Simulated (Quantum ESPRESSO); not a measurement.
## Run report: VO₂, band-structure run (part 1 of 2)

VO₂ (3 atoms in the cell), computed with Kohn-Sham DFT of a periodic cell, PBEsol, PseudoDojo 0.4.1 SR PBEsol standard, spin-polarised (Quantum ESPRESSO 7.5).

The structure derives from a Materials Project entry.

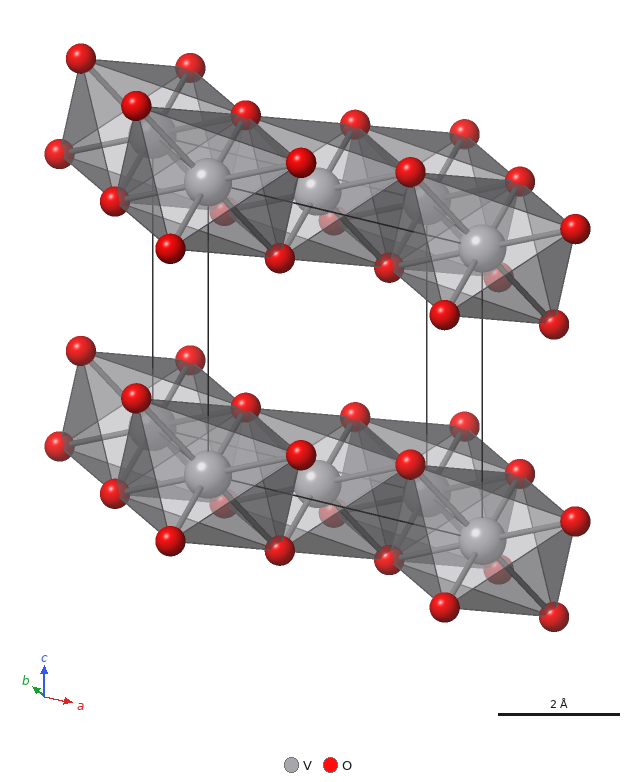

*The structure as given in the input (polyhedral view of the cell 2 times as large as that of the calculation, set on its symmetry axes, seen slightly off an axis; polyhedra are completed across the faces of the cell).*

Input:
```
&CONTROL
  calculation = 'scf'
  prefix = 'pwscf'
  outdir = './tmp'
  pseudo_dir = './pseudo'
  tprnfor = .true.
  tstress = .true.
  disk_io = 'low'
/
&SYSTEM
  ibrav = 0
  A = 2.94320243
  nat = 3
  ntyp = 2
  ecutwfc = 84
  nbnd = 22
  occupations = 'smearing'
  smearing = 'fd'
  degauss = 0.00367493
  nspin = 2
  starting_magnetization(1) = 0.1538
  starting_magnetization(2) = 0
/
&ELECTRONS
  conv_thr = 6d-10
  electron_maxstep = 120
  mixing_beta = 0.3
/
ATOMIC_SPECIES
V     50.9415 V.upf
O     15.9990 O.upf
CELL_PARAMETERS alat
   0.8535175747   -0.5210640574    0.0000000000
   0.8535175747    0.5210640574    0.0000000000
  -0.5276252779    0.0000000000    1.6319737137
ATOMIC_POSITIONS alat
V      0.0000000000    0.0000000000    0.0000000000
O      0.0251512076    0.0000000000    1.3038164394
O      1.1542586640    0.0000000000    0.3281572744
K_POINTS automatic
10 10 6 0 0 0
```

File pp_density.in:
```
&INPUTPP
  prefix = 'pwscf'
  outdir = './tmp'
  filplot = 'density.dat'
  plot_num = 0
/
&PLOT
  nfile = 1
  filepp(1) = 'density.dat'
  iflag = 3
  output_format = 6
  fileout = 'density.cube'
/
```

File pp_potential.in:
```
&INPUTPP
  prefix = 'pwscf'
  outdir = './tmp'
  filplot = 'potential.dat'
  plot_num = 11
/
&PLOT
  nfile = 1
  filepp(1) = 'potential.dat'
  iflag = 3
  output_format = 6
  fileout = 'potential.cube'
/
```

File pp_spin.in:
```
&INPUTPP
  prefix = 'pwscf'
  outdir = './tmp'
  filplot = 'spin.dat'
  plot_num = 6
/
&PLOT
  nfile = 1
  filepp(1) = 'spin.dat'
  iflag = 3
  output_format = 6
  fileout = 'spin.cube'
/
```

File pp_elf.in:
```
&INPUTPP
  prefix = 'pwscf'
  outdir = './tmp'
  filplot = 'elf.dat'
  plot_num = 8
/
&PLOT
  nfile = 1
  filepp(1) = 'elf.dat'
  iflag = 3
  output_format = 6
  fileout = 'elf.cube'
/
```

File bands.in:
```
&CONTROL
  calculation = 'bands'
  prefix = 'pwscf'
  outdir = './tmp'
  pseudo_dir = './pseudo'
  disk_io = 'low'
  verbosity = 'high'
/
&SYSTEM
  ibrav = 0
  A = 2.94320243
  nat = 3
  ntyp = 2
  ecutwfc = 84
  nbnd = 22
  occupations = 'smearing'
  smearing = 'fd'
  degauss = 0.00367493
  nspin = 2
  starting_magnetization(1) = 0.1538
  starting_magnetization(2) = 0
/
&ELECTRONS
  conv_thr = 1d-08
  electron_maxstep = 120
  mixing_beta = 0.3
  diago_full_acc = .true.
/
ATOMIC_SPECIES
V     50.9415 V.upf
O     15.9990 O.upf
CELL_PARAMETERS alat
   0.8535175747   -0.5210640574    0.0000000000
   0.8535175747    0.5210640574    0.0000000000
  -0.5276252779    0.0000000000    1.6319737137
ATOMIC_POSITIONS alat
V      0.0000000000    0.0000000000    0.0000000000
O      0.0251512076    0.0000000000    1.3038164394
O      1.1542586640    0.0000000000    0.3281572744
K_POINTS crystal
60
 0.0000000000  0.0000000000  0.0000000000 1
-0.0714285714 -0.0714285714  0.0000000000 1
-0.1428571429 -0.1428571429  0.0000000000 1
-0.2142857143 -0.2142857143  0.0000000000 1
-0.2857142857 -0.2857142857  0.0000000000 1
-0.3571428571 -0.3571428571  0.0000000000 1
-0.4285714286 -0.4285714286  0.0000000000 1
-0.5000000000 -0.5000000000  0.0000000000 1
-0.5322807320 -0.5322807320  0.2108665175 1
-0.5161403660 -0.5161403660  0.3554332588 1
-0.5000000000 -0.5000000000  0.5000000000 1
-0.5446488989 -0.4553511011  0.5000000000 1
-0.5892977977 -0.4107022023  0.5000000000 1
-0.6339466966 -0.3660533034  0.5000000000 1
-0.6785955954 -0.3214044046  0.5000000000 1
-0.3214044046  0.3214044046  0.5000000000 1
-0.2754894896  0.2754894896  0.5000000000 1
-0.2295745747  0.2295745747  0.5000000000 1
-0.1836596598  0.1836596598  0.5000000000 1
-0.1377447448  0.1377447448  0.5000000000 1
-0.0918298299  0.0918298299  0.5000000000 1
-0.0459149149  0.0459149149  0.5000000000 1
 0.0000000000  0.0000000000  0.5000000000 1
-0.0668170383 -0.0668170383  0.5413047832 1
-0.1336340766 -0.1336340766  0.5826095664 1
-0.2004511148 -0.2004511148  0.6239143496 1
-0.2672681531 -0.2672681531  0.6652191328 1
-0.3340851914 -0.3340851914  0.7065239160 1
-0.4009022297 -0.4009022297  0.7478286993 1
-0.4677192680 -0.4677192680  0.7891334825 1
-0.5000000000 -0.5000000000  0.0000000000 1
-0.5490287581 -0.4509712419  0.0000000000 1
-0.5980575162 -0.4019424838  0.0000000000 1
-0.6470862743 -0.3529137257  0.0000000000 1
-0.3529137257  0.3529137257  0.0000000000 1
-0.3137010895  0.3137010895  0.0000000000 1
-0.2744884533  0.2744884533  0.0000000000 1
-0.2352758171  0.2352758171  0.0000000000 1
-0.1960631809  0.1960631809  0.0000000000 1
-0.1568505447  0.1568505447  0.0000000000 1
-0.1176379086  0.1176379086  0.0000000000 1
-0.0784252724  0.0784252724  0.0000000000 1
-0.0392126362  0.0392126362  0.0000000000 1
 0.0000000000  0.0000000000  0.0000000000 1
-0.0714285714  0.0000000000  0.0000000000 1
-0.1428571429  0.0000000000  0.0000000000 1
-0.2142857143  0.0000000000  0.0000000000 1
-0.2857142857  0.0000000000  0.0000000000 1
-0.3571428571  0.0000000000  0.0000000000 1
-0.4285714286  0.0000000000  0.0000000000 1
-0.5000000000  0.0000000000  0.0000000000 1
-0.5000000000  0.0000000000  0.5000000000 1
-0.4375000000  0.0000000000  0.4375000000 1
-0.3750000000  0.0000000000  0.3750000000 1
-0.3125000000  0.0000000000  0.3125000000 1
-0.2500000000  0.0000000000  0.2500000000 1
-0.1875000000  0.0000000000  0.1875000000 1
-0.1250000000  0.0000000000  0.1250000000 1
-0.0625000000  0.0000000000  0.0625000000 1
 0.0000000000  0.0000000000  0.0000000000 1
```

Launch command:
```bash
OMP_NUM_THREADS=1 pw.x -in pw.in > pw.out
OMP_NUM_THREADS=1 pp.x -in pp_density.in > pp_density.out
OMP_NUM_THREADS=1 pp.x -in pp_potential.in > pp_potential.out
OMP_NUM_THREADS=1 pp.x -in pp_spin.in > pp_spin.out
OMP_NUM_THREADS=1 pp.x -in pp_elf.in > pp_elf.out
OMP_NUM_THREADS=1 pw.x -in bands.in > bands.out
```

What the program printed:
```
This program is part of the open-source Quantum ESPRESSO suite
     for quantum simulation of materials; please cite
         "P. Giannozzi et al., J. Phys.:Condens. Matter 21 395502 (2009);
         "P. Giannozzi et al., J. Phys.:Condens. Matter 29 465901 (2017);
         "P. Giannozzi et al., J. Chem. Phys. 152 154105 (2020);
          URL
     in publications or presentations arising from this work. More details at

     Message from routine setup:
     using ibrav=0 with symmetry is DISCOURAGED, use correct ibrav instead

     G-vector sticks info
     --------------------
     sticks:   dense  smooth     PW     G-vecs:    dense   smooth      PW
     Sum         735     735    227                25957    25957    4483

     Using Slab Decomposition

     bravais-lattice index     =            0
     lattice parameter (alat)  =       5.5618  a.u.
     unit-cell volume          =     249.7490 (a.u.)^3
     number of atoms/cell      =            3
     number of atomic types    =            2
     number of electrons       =        25.00
     number of Kohn-Sham states=           22
     kinetic-energy cutoff     =      84.0000  Ry
     charge density cutoff     =     336.0000  Ry
     scf convergence threshold =      6.0E-10
     mixing beta               =       0.3000
     number of iterations used =            8  plain     mixing
     Exchange-correlation= PBESOL
                           (   1   4  10   8   0   0   0)

     celldm(1)=   5.561847  celldm(2)=   0.000000  celldm(3)=   0.000000
     celldm(4)=   0.000000  celldm(5)=   0.000000  celldm(6)=   0.000000

     crystal axes: (cart. coord. in units of alat)
               a(1) = (   0.853518  -0.521064   0.000000 )
               a(2) = (   0.853518   0.521064   0.000000 )
               a(3) = (  -0.527625   0.000000   1.631974 )

     reciprocal axes: (cart. coord. in units 2 pi/alat)
               b(1) = (  0.585811 -0.959575  0.189396 )
               b(2) = (  0.585811  0.959575  0.189396 )
               b(3) = ( -0.000000  0.000000  0.612755 )

     PseudoPot. # 1 for V  read from file:
     V.upf
     Pseudo is Norm-conserving + core correction, Zval = 13.0
     Generated using ONCVPSP code by D. R. Hamann
     Using radial grid of 1536 points,  6 beta functions with:
                l(1) =   0
                l(2) =   0
                l(3) =   1
                l(4) =   1
                l(5) =   2
                l(6) =   2

     PseudoPot. # 2 for O  read from file:
     O.upf
     Pseudo is Norm-conserving + core correction, Zval =  6.0
     Generated using ONCVPSP code by D. R. Hamann
     Using radial grid of  936 points,  5 beta functions with:
                l(1) =   0
                l(2) =   0
                l(3) =   1
                l(4) =   1
                l(5) =   2

     atomic species   valence    mass     pseudopotential
     V                13.00    50.94150     V ( 1.00)
     O                 6.00    15.99900     O ( 1.00)

     Starting magnetic structure
     atomic species   magnetization
     V               0.154
     O               0.000

      4 Sym. Ops., with inversion, found

   Cartesian axes

     site n.     atom                  positions (alat units)
         1        V      tau(   1) = (   0.0000000   0.0000000   0.0000000  )
         2        O      tau(   2) = (   0.0251512   0.0000000   1.3038164  )
         3        O      tau(   3) = (   1.1542587   0.0000000   0.3281573  )

     number of k points=   172  Fermi-Dirac smearing, width (Ry)=  0.0037

     Number of k-points >= 100: set verbosity='high' to print them.

     Dense  grid:    25957 G-vectors     FFT dimensions: (  36,  36,  60)

     Generating pointlists ...
     new r_m :   0.2652 (alat units)  1.4749 (a.u.) for type    1
     new r_m :   0.2652 (alat units)  1.4749 (a.u.) for type    2

     Initial potential from superposition of free atoms

     starting charge      24.9990, renormalised to      25.0000
     Starting wfcs are   18 randomized atomic wfcs +    4 random wfcs

     Self-consistent Calculation

     iteration #  1     ecut=    84.00 Ry     beta= 0.30
     Davidson diagonalization with overlap
     ethr =  1.00E-02,  avg # of iterations =  5.9

     total energy              =    -213.23511302 Ry
     estimated scf accuracy    <       1.26281720 Ry

     total magnetization       =     1.00 Bohr mag/cell
     absolute magnetization    =     1.09 Bohr mag/cell

     iteration #  2     ecut=    84.00 Ry     beta= 0.30
     Davidson diagonalization with overlap
     ethr =  5.05E-03,  avg # of iterations =  1.6

     total energy              =    -213.41890823 Ry
     estimated scf accuracy    <       0.68835654 Ry

     total magnetization       =     1.00 Bohr mag/cell
     absolute magnetization    =     1.64 Bohr mag/cell

     iteration #  3     ecut=    84.00 Ry     beta= 0.30
     Davidson diagonalization with overlap
     ethr =  2.75E-03,  avg # of iterations =  1.0

     total energy              =    -213.53487745 Ry
     estimated scf accuracy    <       0.07836612 Ry

     total magnetization       =     1.00 Bohr mag/cell
     absolute magnetization    =     1.24 Bohr mag/cell

     iteration #  4     ecut=    84.00 Ry     beta= 0.30
     Davidson diagonalization with overlap
     ethr =  3.13E-04,  avg # of iterations =  1.1

     total energy              =    -213.54620522 Ry
     estimated scf accuracy    <       0.00868230 Ry

     total magnetization       =     1.00 Bohr mag/cell
     absolute magnetization    =     1.30 Bohr mag/cell

     iteration #  5     ecut=    84.00 Ry     beta= 0.30
     Davidson diagonalization with overlap
     ethr =  3.47E-05,  avg # of iterations =  1.4

     total energy              =    -213.54726682 Ry
     estimated scf accuracy    <       0.00071201 Ry

     total magnetization       =     1.00 Bohr mag/cell
     absolute magnetization    =     1.25 Bohr mag/cell

     iteration #  6     ecut=    84.00 Ry     beta= 0.30
     Davidson diagonalization with overlap
     ethr =  2.85E-06,  avg # of iterations =  2.7

     total energy              =    -213.54738858 Ry
     estimated scf accuracy    <       0.00020085 Ry

     total magnetization       =     1.00 Bohr mag/cell
     absolute magnetization    =     1.24 Bohr mag/cell

     iteration #  7     ecut=    84.00 Ry     beta= 0.30
     Davidson diagonalization with overlap
     ethr =  8.03E-07,  avg # of iterations =  1.1

     total energy              =    -213.54743436 Ry
     estimated scf accuracy    <       0.00006700 Ry

     total magnetization       =     1.00 Bohr mag/cell
     absolute magnetization    =     1.23 Bohr mag/cell

     iteration #  8     ecut=    84.00 Ry     beta= 0.30
     Davidson diagonalization with overlap
     ethr =  2.68E-07,  avg # of iterations =  2.0

     total energy              =    -213.54745836 Ry
     estimated scf accuracy    <       0.00005709 Ry

     total magnetization       =     1.00 Bohr mag/cell
     absolute magnetization    =     1.21 Bohr mag/cell

     iteration #  9     ecut=    84.00 Ry     beta= 0.30
     Davidson diagonalization with overlap
     ethr =  2.28E-07,  avg # of iterations =  1.0
```

Run time: the PBEsol band structure behind this (3 atoms in its input) took 9.8 min (wall time) on one thread of Arm Neoverse V1. The host was shared, so the time is rough.
